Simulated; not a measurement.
# CdSO4: a relaxation, part 3 of 4

Aim: relax the cell and atoms of CdSO4.

DFT LDA, scalar-relativistic, plane waves, PAW. Earlier steps stand in the parts before.

**4. Full relaxation**

The input, input.yaml:

```yaml
crystal:
  lattice:
    - [6.4590994231, 0.0, 0.0]
    - [0.0, 4.6352270069, 0.0]
    - [0.0, 0.0, 4.6684668152]
  atoms:
    - { symbol: Cd, position: [0.0, 0.1376932501, 0.2524485877] }
    - { symbol: Cd, position: [0.5, 0.8623067499, 0.7524485877] }
    - { symbol: S, position: [0.0, 0.6624150427, 0.731092612] }
    - { symbol: S, position: [0.5, 0.3375849573, 0.231092612] }
    - { symbol: O, position: [0.0, 0.3505426424, 0.6724399581] }
    - { symbol: O, position: [0.5, 0.6494573576, 0.1724399581] }
    - { symbol: O, position: [0.0, 0.6980983533, 0.0453203857] }
    - { symbol: O, position: [0.5, 0.3019016467, 0.5453203857] }
    - { symbol: O, position: [0.1821480821, 0.8048685033, 0.5971492283] }
    - { symbol: O, position: [0.8178519179, 0.8048685033, 0.5971492283] }
    - { symbol: O, position: [0.6821480821, 0.1951314967, 0.0971492283] }
    - { symbol: O, position: [0.3178519179, 0.1951314967, 0.0971492283] }
basis:
  ecutwfc: 420
kpoints:
  mp_grid: { grid: [4, 6, 6] }
hamiltonian:
  xc: lda
scf:
  occupations: { method: gaussian, width: 0.02 }
output:
  forces: true
  stress: true
  eigenvalues: true
  write_density: true
  write_potential: true
  elf: true
  volumetric_format: npy
relax:
  adjacent_minimum: "off"
  f_tol: 0.005
  max_steps: 80
  cell: { stress_tol: 0.05 }
```

Run with:

```console
> dft run input.yaml --threads 2 --pin off --max-ram 5120MiB --backend cpu --events-out ev --progress --plain --runs-dir out
```

The program printed:

```text
Warning: RAYON_NUM_THREADS=2 ignored (pool sized by the plan → 2); use --threads N
Engine: dft, aarch64-unknown-linux-gnu
Pseudopotentials: kind: paw
Pseudopotential: Cd, paw, valence charge 20, recommended cutoff 420 eV (normal), Cd.paw
Pseudopotential: S, paw, valence charge 6, recommended cutoff 420 eV (normal), S.paw
Pseudopotential: O, paw, valence charge 6, recommended cutoff 420 eV (normal), O.paw
Functional definition: SPW92
  exchange = slater_x
  correlation = pw_c
Crystal: 12 atoms, lattice volume = 139.771 Å³
Basis set: ecut = 420 eV, 2741 PW (Γ)
Bands: 62, of which v1, the nominal top of the filled ones, is band 50 counted from 1 (49 counted from 0)
Symmetry: 4 space group operations
Space group: Pmn21 (ITA 31), of the structure as read, at distance tolerance 5.2e-5 Å
k-points: 48 of 144 (time reversal used)
Non-local potential: Cd, projectors of the file, l = 0: 3, l = 1: 2, l = 2: 2, l = 3: 1
Non-local potential: S, projectors of the file, l = 0: 2, l = 1: 2, l = 2: 2
Non-local potential: O, projectors of the file, l = 0: 2, l = 1: 2, l = 2: 1
PAW form: soft (Blöchl's): semilocal exchange-correlation on the pseudo side does not see the compensation charge
PAW frozen core: Cd, regenerated for the run's functional, and the local potential with it (the file was generated under x = pbe(κ = 0.804, μ = 0.2195149727645171), c = pbe(β = 0.06672455060314922))
PAW frozen core: S, regenerated for the run's functional, and the local potential with it (the file was generated under x = pbe(κ = 0.804, μ = 0.2195149727645171), c = pbe(β = 0.06672455060314922))
PAW frozen core: O, regenerated for the run's functional, and the local potential with it (the file was generated under x = pbe(κ = 0.804, μ = 0.2195149727645171), c = pbe(β = 0.06672455060314922))
PAW one-centre angular grid: Cd, 590 points (default); XC on 64 Gauss nodes
PAW one-centre angular grid: S, 110 points (default); XC on 64 Gauss nodes
PAW one-centre angular grid: O, 110 points (default); XC on 64 Gauss nodes
Initial density: superposition of atomic densities (neutral atoms: chi_scale 0, normalization atom), corrected by the library's trained network
Initial wavefunctions: pseudopotential atomic-orbital guess
Functional: x = slater, c = lda
SCF iter   1: F=—  HF=-22413.712928 eV  |F-HF|=—  |Δ(HF+E_count)|=         —  Δρ=1.60e-2  dr2=2.97e-1  ethr=1.77e-3  ⟨swp⟩=6.0  Hψ=12869  notcnv=0  defer=20
preconditioner: auto → Resta (q_TF=auto, 2.580 Å⁻¹)  ε∞=4.4  [insulator: Δε(μ)=3.284 eV  Ē_g=15.663 eV  σ=0.020 eV  W_gap=1.00  n_scr=36 (ndim 8)  ℏωp=28.8 eV  f_vac=0.063  D(μ)=0.00/eV (n_scr^D=0)  ε∞_Penn≈4.4]
SCF iter   2: F=—  HF=-22413.621450 eV  |F-HF|=—  |Δ(HF+E_count)|=   9.15e-2  Δρ=4.32e-3  dr2=2.02e-2  ethr=2.97e-4  ⟨swp⟩=3.0  Hψ=5693  notcnv=0  defer=313
SCF iter   3: F=—  HF=-22413.615546 eV  |F-HF|=—  |Δ(HF+E_count)|=   5.90e-3  Δρ=1.96e-3  dr2=4.46e-3  ethr=2.02e-5  ⟨swp⟩=3.0  Hψ=4397  notcnv=0  defer=313
SCF iter   4: F=—  HF=-22413.614245 eV  |F-HF|=—  |Δ(HF+E_count)|=   1.30e-3  Δρ=4.39e-4  dr2=1.63e-4  ethr=4.46e-6  ⟨swp⟩=2.1  Hψ=3688  notcnv=0  defer=313
SCF iter   5: F=—  HF=-22413.614241 eV  |F-HF|=—  |Δ(HF+E_count)|=   3.78e-6  Δρ=1.60e-4  dr2=2.20e-5  ethr=1.63e-7  ⟨swp⟩=2.0  Hψ=4440  notcnv=0  defer=313
SCF iter   6: F=—  HF=-22413.614267 eV  |F-HF|=—  |Δ(HF+E_count)|=   2.61e-5  Δρ=7.75e-5  dr2=5.85e-6  ethr=2.20e-8  ⟨swp⟩=2.0  Hψ=4520  notcnv=0  defer=313
SCF iter   7: F=—  HF=-22413.614266 eV  |F-HF|=—  |Δ(HF+E_count)|=   6.07e-7  Δρ=1.44e-5  dr2=2.30e-7  ethr=5.85e-9  ⟨swp⟩=2.0  Hψ=4498  notcnv=0  defer=313
SCF iter   8: F=-22413.614266 eV  HF=-22413.614266 eV  |F-HF|=3.79e-9  |Δ(HF+E_count)|=   6.58e-8  Δρ=3.16e-6  dr2=1.67e-8  ethr=1.00e-10  ⟨swp⟩=14.1  Hψ=21192  notcnv=0
SCF 1 converged in 8 iterations: F = -22413.614266 eV  dr2 = 1.67e-8
relax step   1: F+E_penalty+E_count = -22413.61426633 eV  Δ(F+E_penalty+E_count) = +0.000e0 eV  max|allowed force component| = 1.027e-2 eV/Å  Δτ_max = 0.0000 Å  P = -0.288 GPa  Ω = 139.771 Å³  (8 SCF iters, dr2 threshold 1.00e-7 eV, accepted)
Crystal: 12 atoms, lattice volume = 139.281 Å³
Basis set: ecut = 420 eV, 2733 PW (Γ)
Initial density: handed on by an earlier stage of this run
Initial wavefunctions: those handed on with the density
iter 1 solved again at ethr=7.79e-7 eV; its pass at ethr=3.10e-3 eV (dr2=7.79e-4 eV) is discarded
SCF iter   1: F=—  HF=-22413.617844 eV  |F-HF|=—  |Δ(HF+E_count)|=         —  Δρ=9.59e-4  dr2=6.61e-4  ethr=7.79e-7  ⟨swp⟩=2.5  Hψ=12199  notcnv=0
preconditioner: auto → Resta (q_TF=auto, 2.582 Å⁻¹)  ε∞=4.3  [insulator: Δε(μ)=3.493 eV  Ē_g=15.757 eV  σ=0.020 eV  W_gap=1.00  n_scr=36 (ndim 8)  ℏωp=28.8 eV  f_vac=0.050  D(μ)=0.00/eV (n_scr^D=0)  ε∞_Penn≈4.3]
SCF iter   2: F=—  HF=-22413.617677 eV  |F-HF|=—  |Δ(HF+E_count)|=   1.66e-4  Δρ=4.94e-4  dr2=1.45e-4  ethr=6.61e-7  ⟨swp⟩=2.3  Hψ=4599  notcnv=0
SCF iter   3: F=—  HF=-22413.617635 eV  |F-HF|=—  |Δ(HF+E_count)|=   4.29e-5  Δρ=1.23e-4  dr2=1.77e-5  ethr=1.45e-7  ⟨swp⟩=2.9  Hψ=5189  notcnv=0
SCF iter   4: F=—  HF=-22413.617630 eV  |F-HF|=—  |Δ(HF+E_count)|=   4.39e-6  Δρ=4.22e-5  dr2=2.08e-6  ethr=1.77e-8  ⟨swp⟩=2.0  Hψ=4665  notcnv=0
SCF iter   5: F=—  HF=-22413.617630 eV  |F-HF|=—  |Δ(HF+E_count)|=   4.25e-7  Δρ=1.72e-5  dr2=3.46e-7  ethr=2.08e-9  ⟨swp⟩=2.0  Hψ=4701  notcnv=0
SCF iter   6: F=-22413.617630 eV  HF=-22413.617630 eV  |F-HF|=9.31e-9  |Δ(HF+E_count)|=   5.09e-8  Δρ=5.65e-6  dr2=3.72e-8  ethr=2.65e-10  ⟨swp⟩=9.4  Hψ=19128  notcnv=0
SCF 2 converged in 6 iterations: F = -22413.617630 eV  dr2 = 3.72e-8
relax step   2: F+E_penalty+E_count = -22413.61762965 eV  Δ(F+E_penalty+E_count) = -3.363e-3 eV  max|allowed force component| = 2.472e-2 eV/Å  Δτ_max = 0.0057 Å  P = +0.020 GPa  Ω = 139.281 Å³  energy of the carried Pulay correction = +2.904e-3 eV  (6 SCF iters, dr2 threshold 2.65e-7 eV, accepted)
Crystal: 12 atoms, lattice volume = 139.297 Å³
iter 1 solved again at ethr=3.80e-8 eV; its pass at ethr=3.10e-3 eV (dr2=3.80e-5 eV) is discarded
SCF iter   1: F=—  HF=-22413.617605 eV  |F-HF|=—  |Δ(HF+E_count)|=         —  Δρ=2.76e-4  dr2=3.81e-5  ethr=3.80e-8  ⟨swp⟩=2.9  Hψ=11071  notcnv=0
preconditioner: auto → Resta (q_TF=auto, 2.582 Å⁻¹)  ε∞=4.4  [insulator: Δε(μ)=3.496 eV  Ē_g=15.752 eV  σ=0.020 eV  W_gap=1.00  n_scr=36 (ndim 8)  ℏωp=28.8 eV  f_vac=0.051  D(μ)=0.00/eV (n_scr^D=0)  ε∞_Penn≈4.4]
SCF iter   2: F=—  HF=-22413.617596 eV  |F-HF|=—  |Δ(HF+E_count)|=   9.03e-6  Δρ=1.43e-4  dr2=9.21e-6  ethr=3.80e-8  ⟨swp⟩=2.5  Hψ=4550  notcnv=0
SCF iter   3: F=—  HF=-22413.617594 eV  |F-HF|=—  |Δ(HF+E_count)|=   1.97e-6  Δρ=3.67e-5  dr2=1.41e-6  ethr=9.21e-9  ⟨swp⟩=2.1  Hψ=4559  notcnv=0
SCF iter   4: F=—  HF=-22413.617594 eV  |F-HF|=—  |Δ(HF+E_count)|=   3.14e-7  Δρ=9.82e-6  dr2=8.14e-8  ethr=1.41e-9  ⟨swp⟩=2.1  Hψ=4709  notcnv=0
SCF iter   5: F=-22413.617594 eV  HF=-22413.617594 eV  |F-HF|=1.58e-9  |Δ(HF+E_count)|=   1.13e-8  Δρ=2.25e-6  dr2=5.45e-9  ethr=3.82e-11  ⟨swp⟩=7.9  Hψ=16873  notcnv=0
SCF 3 converged in 5 iterations: F = -22413.617594 eV  dr2 = 5.45e-9
relax step   3: F+E_penalty+E_count = -22413.61759380 eV  Δ(F+E_penalty+E_count) = +3.586e-5 eV  max|allowed force component| = 2.331e-2 eV/Å  Δτ_max = 0.0013 Å  P = +0.003 GPa  Ω = 139.297 Å³  energy of the carried Pulay correction = +2.808e-3 eV  (5 SCF iters, dr2 threshold 3.82e-8 eV, accepted)
[... 8 lines left out ...]
relax step   4: F+E_penalty+E_count = -22413.61776956 eV  Δ(F+E_penalty+E_count) = -1.758e-4 eV  max|allowed force component| = 1.877e-2 eV/Å  Δτ_max = 0.0030 Å  P = -0.002 GPa  Ω = 139.281 Å³  energy of the carried Pulay correction = +2.904e-3 eV  (5 SCF iters, dr2 threshold 3.40e-8 eV, accepted)
[... 10 lines left out ...]
relax step   5: F+E_penalty+E_count = -22413.61790279 eV  Δ(F+E_penalty+E_count) = -1.332e-4 eV  max|allowed force component| = 8.278e-3 eV/Å  Δτ_max = 0.0029 Å  P = -0.030 GPa  Ω = 139.261 Å³  energy of the carried Pulay correction = +3.018e-3 eV  (6 SCF iters, dr2 threshold 2.20e-8 eV, accepted)
[... 10 lines left out ...]
relax step   6: F+E_penalty+E_count = -22413.61817612 eV  Δ(F+E_penalty+E_count) = -2.733e-4 eV  max|allowed force component| = 5.618e-3 eV/Å  Δτ_max = 0.0022 Å  P = -0.004 GPa  Ω = 139.220 Å³  energy of the carried Pulay correction = +3.266e-3 eV  (6 SCF iters, dr2 threshold 4.28e-9 eV, accepted)
[... 9 lines left out ...]
relax step   7: F+E_penalty+E_count = -22413.61820515 eV  Δ(F+E_penalty+E_count) = -2.903e-5 eV  max|allowed force component| = 2.568e-3 eV/Å  Δτ_max = 0.0003 Å  P = +0.001 GPa  Ω = 139.215 Å³  energy of the carried Pulay correction = +3.292e-3 eV  (5 SCF iters, dr2 threshold 1.97e-9 eV, accepted)
[... 8 lines left out ...]
relax step   8: F+E_penalty+E_count = -22413.61518519 eV  Δ(F+E_penalty+E_count) = +3.020e-3 eV  max|allowed force component| = 2.561e-3 eV/Å  Δτ_max = 0.0000 Å  P = -0.036 GPa  Ω = 139.215 Å³  stress off target by 5.04e-2 GPa  SCF on the basis re-selected at this cell (its energy is not comparable with the rows above)  (4 SCF iters)
[... 11 lines left out ...]
relax step   9: F+E_penalty+E_count = -22413.61568751 eV  Δ(F+E_penalty+E_count) = -5.023e-4 eV  max|allowed force component| = 1.904e-3 eV/Å  Δτ_max = 0.0016 Å  P = -0.003 GPa  Ω = 139.132 Å³  energy of the carried Pulay correction = +4.875e-4 eV  (6 SCF iters, dr2 threshold 6.35e-9 eV, accepted)
iter 1 solved again at ethr=4.70e-7 eV; its pass at ethr=3.10e-3 eV (dr2=4.70e-4 eV) is discarded
SCF iter   1: F=—  HF=-22413.615144 eV  |F-HF|=—  |Δ(HF+E_count)|=         —  Δρ=8.46e-6  dr2=1.65e-8  ethr=4.70e-7  ⟨swp⟩=3.3  Hψ=21380  notcnv=0
eigensolver tolerance schedule: the retry pair's looser diagonalisation over-reported the residual by 28585.79 of it (diagonalisation noise at an unbounded share of the residual, at the tolerance the schedule requests for it); recorded, not acted on — ethr = c·dr2/N_el stays at c = 1.0e-1
preconditioner: auto → Resta (q_TF=auto, 2.582 Å⁻¹)  ε∞=4.4  [insulator: Δε(μ)=3.489 eV  Ē_g=15.755 eV  σ=0.020 eV  W_gap=1.00  n_scr=36 (ndim 8)  ℏωp=28.9 eV  f_vac=0.051  D(μ)=0.00/eV (n_scr^D=0)  ε∞_Penn≈4.4]
SCF iter   2: F=—  HF=-22413.615149 eV  |F-HF|=—  |Δ(HF+E_count)|=   5.18e-6  Δρ=4.18e-6  dr2=5.39e-9  ethr=1.65e-11  ⟨swp⟩=3.4  Hψ=7317  notcnv=0
SCF iter   3: F=—  HF=-22413.615149 eV  |F-HF|=—  |Δ(HF+E_count)|=  7.06e-10  Δρ=1.85e-6  dr2=8.25e-10  ethr=5.39e-12  ⟨swp⟩=2.0  Hψ=4811  notcnv=0
SCF iter   4: F=-22413.615149 eV  HF=-22413.615149 eV  |F-HF|=2.18e-11  |Δ(HF+E_count)|=  2.84e-10  Δρ=1.77e-7  dr2=3.89e-11  ethr=1.00e-12  ⟨swp⟩=5.1  Hψ=14403  notcnv=0
SCF 10 converged in 4 iterations: F = -22413.615149 eV  dr2 = 3.89e-11
relax step  10: F+E_penalty+E_count = -22413.61514891 eV  Δ(F+E_penalty+E_count) = +5.386e-4 eV  max|allowed force component| = 1.884e-3 eV/Å  Δτ_max = 0.0000 Å  P = -0.006 GPa  Ω = 139.132 Å³  stress off target by 8.36e-3 GPa  SCF on the basis re-selected at this cell (its energy is not comparable with the rows above)  (4 SCF iters)
basis re-selected at this cell: Δ(F+E_penalty+E_count) = +5.386e-4 eV, ΔP = -0.003 GPa vs the last step (what re-selecting the basis moved, of the pressure what is left beyond the Pulay correction that the steps carried, after the strain that the cell walked since its last selection, with what the two solves' SCF thresholds leave and, on support functions, any second-order correction that the steps lacked; it is no measure of the basis error at this ecutwfc). This SCF's stress stands 8.36e-3 GPa from its target on what of the cell is left free (relax.cell.stress_tol is 5.00e-2 GPa) and its largest allowed force component is 1.88e-3 eV/Å (relax.f_tol is 5.00e-3 eV/Å): within both
SCF converged after 4 iterations
Free energy (F): -22413.615149 eV
Harris-Foulkes:  -22413.615149 eV  (|F-HF|=2.18e-11)
Internal energy: -22413.615149 eV  (E = F + TS)
E sigma→0 (E₀):  -22413.615149 eV
Fermi energy:    8.455115 eV
--- Per-component energies (eV) ---
  E_band       = -1059.839970
  E_kinetic    = 2656.429158
  E_local      = -10083.045364  (includes V_loc(G=0)·N_el)
  E_nonlocal   = 543.613281
  E_hartree    = 4296.081784
  E_xc         = -1123.325650
  E_vxc        = -1364.547667  (∫ρ·V_xc dr)
  E_paw        = -10220.871523  (= ΣΔE_a)
  E_vpaw       = -1404.472657  (= ΣTr[D̂ρ^β])
  E_aug_tail   = 0.020023  (compensation charges beyond the density's cutoff)
  E_ewald      = -8485.131763
  E_core_change = 2.614905  (= ΣΔE_core)
  E_smearing   = -0.000000  (= −TS)
  E_closure    = 0.000000  (closes the sum)
  Σ components = -22413.615149   (vs F -22413.615149, Δ=0.00e0)
--- Forces (eV/Å), atoms counted from 1 ---
  atom   1  Cd    -0.00000000     0.00007193    -0.00188120
  atom   2  Cd     0.00000000    -0.00007193    -0.00188120
  atom   3  S      0.00000000     0.00152661    -0.00159865
  atom   4  S      0.00000000    -0.00152661    -0.00159865
  atom   5  O     -0.00000000     0.00183414     0.00094592
  atom   6  O      0.00000000    -0.00183414     0.00094592
  atom   7  O     -0.00000000     0.00010047    -0.00056133
  atom   8  O     -0.00000000    -0.00010047    -0.00056133
  atom   9  O      0.00017586    -0.00111373     0.00155705
  atom  10  O     -0.00017586    -0.00111373     0.00155705
  atom  11  O      0.00017586     0.00111373     0.00155705
  atom  12  O     -0.00017586     0.00111373     0.00155705
  max |Σ_I F_I| component: 3.77e-5 eV/Å
--- Stress (GPa, compression-positive) ---
       -0.007311       0.000000       0.000000
        0.000000      -0.008360       0.000000
        0.000000       0.000000      -0.001765
  P = ⅓ Tr σ = -0.0058 GPa (-0.058 kbar)
--- Band table (eV; the first three rows and the last of 48) ---
  k-point 0: bands = ["-92.7666", "-92.7666", "-53.9819", "-53.9818", "-53.9360", "-53.9360", "-53.9154", "-53.9151", "-16.3875", "-16.2193", "-12.0415", "-11.9359", "-11.8658", "-11.8248", "-11.7565", "-11.6911", "-2.8755", "-2.2659", "-1.1418", "-0.7445", "-0.6114", "-0.5109", "-0.3609", "0.1799", "0.3150", "0.4244", "0.6488", "0.9604", "1.5452", "1.5829", "1.9056", "1.9958", "2.0726", "2.7072", "3.1730", "3.8688", "3.9628", "3.9920", "4.3563", "4.3856", "4.4113", "4.7410", "4.7438", "4.8023", "5.4080", "5.6559", "5.9361", "5.9469", "6.2549", "6.3843", "10.1994", "11.5708", "14.5026", "14.6754", "15.5754", "15.6331", "16.1087", "16.2742", "16.2896", "16.4475", "16.9210", "17.6332"]
  k-point 1: bands = ["-92.7666", "-92.7666", "-53.9819", "-53.9818", "-53.9360", "-53.9360", "-53.9154", "-53.9151", "-16.3623", "-16.2151", "-12.0659", "-11.9689", "-11.8528", "-11.8350", "-11.7794", "-11.7014", "-2.8002", "-2.2296", "-1.0454", "-0.7151", "-0.4485", "-0.3577", "-0.3485", "0.1016", "0.3932", "0.5005", "0.6931", "0.9629", "1.4764", "1.5945", "1.7355", "1.8973", "2.0019", "2.5116", "3.1664", "3.5447", "3.6939", "3.8114", "4.2199", "4.4161", "4.4312", "4.6276", "4.8658", "5.0473", "5.5090", "5.7591", "5.9924", "6.0421", "6.2732", "6.3687", "10.5873", "11.6710", "14.5545", "14.7210", "15.3979", "15.5861", "16.0898", "16.2197", "16.3711", "16.4372", "17.1144", "17.6418"]
  k-point 2: bands = ["-92.7666", "-92.7666", "-53.9819", "-53.9818", "-53.9360", "-53.9360", "-53.9153", "-53.9151", "-16.3021", "-16.2153", "-12.1165", "-12.0557", "-11.8431", "-11.8182", "-11.8135", "-11.7307", "-2.6051", "-2.2297", "-0.8264", "-0.6480", "-0.3259", "-0.0676", "0.0222", "0.0690", "0.5499", "0.6740", "0.7888", "0.9487", "1.2779", "1.3147", "1.6337", "1.7442", "1.8502", "2.1522", "2.9220", "3.2025", "3.2034", "3.5525", "3.9741", "4.0355", "4.5858", "4.8512", "4.8821", "5.1268", "5.7294", "6.0589", "6.1488", "6.1625", "6.2531", "6.4141", "11.3951", "11.9367", "14.5833", "14.5894", "15.3452", "15.6096", "15.8143", "15.9080", "16.4509", "16.7365", "17.4416", "17.5020"]
  k-point 47: bands = ["-92.7666", "-92.7666", "-53.9819", "-53.9819", "-53.9361", "-53.9361", "-53.9152", "-53.9152", "-16.1857", "-16.1857", "-12.1913", "-12.1913", "-11.8964", "-11.8964", "-11.7942", "-11.7942", "-2.0212", "-2.0212", "-0.6343", "-0.6343", "-0.1998", "-0.1998", "0.4614", "0.4614", "0.6147", "0.6147", "0.8730", "0.8730", "1.2684", "1.2684", "1.6347", "1.6347", "1.6781", "1.6781", "2.8375", "2.8375", "3.2720", "3.2720", "3.6449", "3.6449", "4.2599", "4.2599", "4.9235", "4.9235", "5.9863", "5.9863", "6.2721", "6.2721", "6.6504", "6.6504", "12.8813", "12.8813", "14.6249", "14.6249", "15.2105", "15.2105", "15.7227", "15.7227", "16.5499", "16.5499", "16.9005", "16.9005"]
--- Relaxed structure (8 steps of the walk, 8 accepted, 2 SCFs on fresh bases) ---
  F+E_penalty+E_count = -22413.61514891 eV   max|allowed force component| = 1.884e-3 eV/Å   (the final SCF, on the basis selected at the relaxed cell)
  cell:  # Å, volume = 139.1321 Å³
    - [6.464213546961194, 0.0, 0.0]
    - [0.0, 4.621376736637357, 0.0]
    - [0.0, 0.0, 4.65736539231735]
  atoms:
    - { symbol: Cd, position: [-2.0982069276717164e-21, 0.13902410787990624, 0.2505913879064183] }
    - { symbol: Cd, position: [0.5, 0.860975892120094, 0.7505913879064183] }
    - { symbol: S, position: [-2.0982069276717164e-21, 0.6614819733591712, 0.7312099999185734] }
    - { symbol: S, position: [0.5, 0.338518026640829, 0.2312099999185731] }
    - { symbol: O, position: [-2.0982069276717164e-21, 0.3484050496383819, 0.6733695422163257] }
    - { symbol: O, position: [0.5, 0.6515949503616181, 0.1733695422163257] }
    - { symbol: O, position: [-2.0982069276717758e-21, 0.6973311696100045, 0.04624661590449415] }
    - { symbol: O, position: [0.5, 0.3026688303899956, 0.5462466159044942] }
    - { symbol: O, position: [0.18201899449516107, 0.804014063418376, 0.5970912270770944] }
    - { symbol: O, position: [0.8179810055048391, 0.804014063418376, 0.5970912270770944] }
    - { symbol: O, position: [0.682018994495161, 0.19598593658162405, 0.09709122707709436] }
    - { symbol: O, position: [0.31798100550483893, 0.19598593658162405, 0.09709122707709436] }
```

It took 3.2 min on 2 threads of Arm Neoverse V2, shared host; peak memory 0.63 GiB.

Relaxation path:

| step | energy from step 1 (eV/cell) | largest force component (eV/Å) | pressure (GPa) | volume (Å³) |
| --- | --- | --- | --- | --- |
| 1 | 0.0000 | 0.0103 | -0.29 | 139.77 |
| 2 | -0.0034 | 0.0247 | 0.02 | 139.28 |
| 3 | -0.0033 | 0.0233 | 0.00 | 139.30 |
| 4 | -0.0035 | 0.0188 | 0.00 | 139.28 |
| 5 | -0.0036 | 0.0083 | -0.03 | 139.26 |
| 6 | -0.0039 | 0.0056 | 0.00 | 139.22 |
| 7 | -0.0039 | 0.0026 | 0.00 | 139.22 |
| 8 | -0.0009 | 0.0026 | -0.04 | 139.22 |
| 9 | -0.0014 | 0.0019 | 0.00 | 139.13 |
| 10 | -0.0009 | 0.0019 | -0.01 | 139.13 |

Step 1 is the start. Steps 8, 10 each repeat the geometry before them on a plane-wave basis chosen anew, so the energy can jump there without any move.

|  | before | after | change |
| --- | --- | --- | --- |
| a (Å) | 6.459 | 6.464 | +0.1 % |
| b (Å) | 4.635 | 4.621 | -0.3 % |
| c (Å) | 4.668 | 4.657 | -0.2 % |
| volume (Å³/atom) | 11.65 | 11.59 | -0.5 % |
| shortest distance (Å) | 1.471 | 1.472 | 0.0 % |
| space group (0.01 Å) | Pmn2_1 | Pmn2_1 | same |

The run keeps the 4 symmetry operations of the start, so it could not have lowered the symmetry.

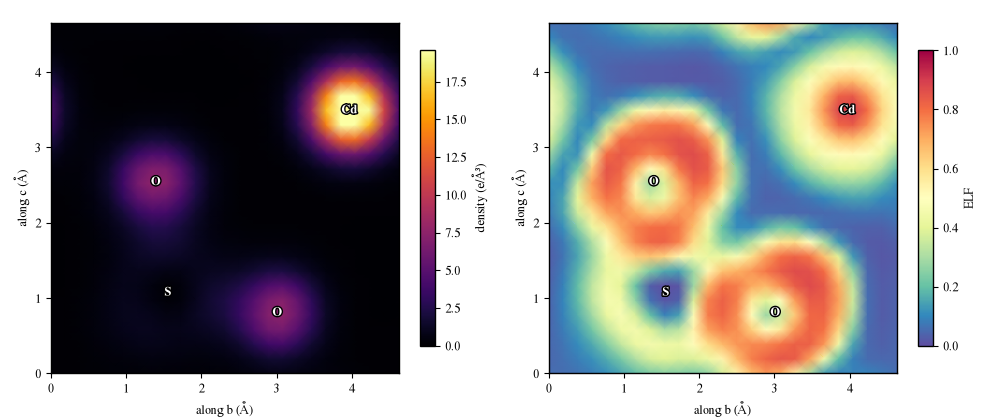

Density (left) and ELF (right) in a lattice plane of the grid's cell (edges 4.62 and 4.66 Å, at 0.500 of the third edge), which holds Cd and S and O. Only atoms in the plane are labelled; the density scale stops at 19.57 e/Å³. Both are smooth fields of the valence electrons: close to the nuclei they are not physical.

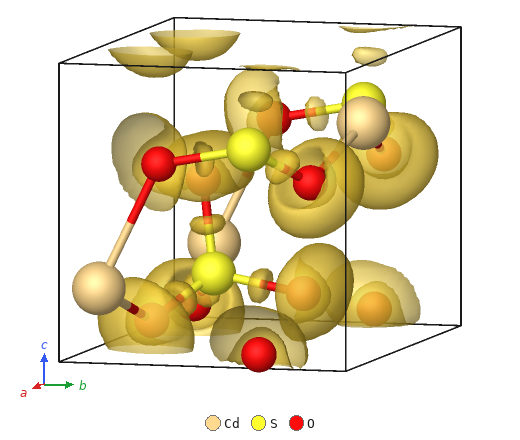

Surface of ELF = 0.79, drawn in one cell.

Outside the cores ELF peaks at 0.87 beside O, off the lines to its neighbours, 0.6 Å from O; 0.85 in the shell around O, 0.7 Å from O; 0.83 on the O–S line, 0.7 Å from O.

(Part 3 of 4 ends here.)
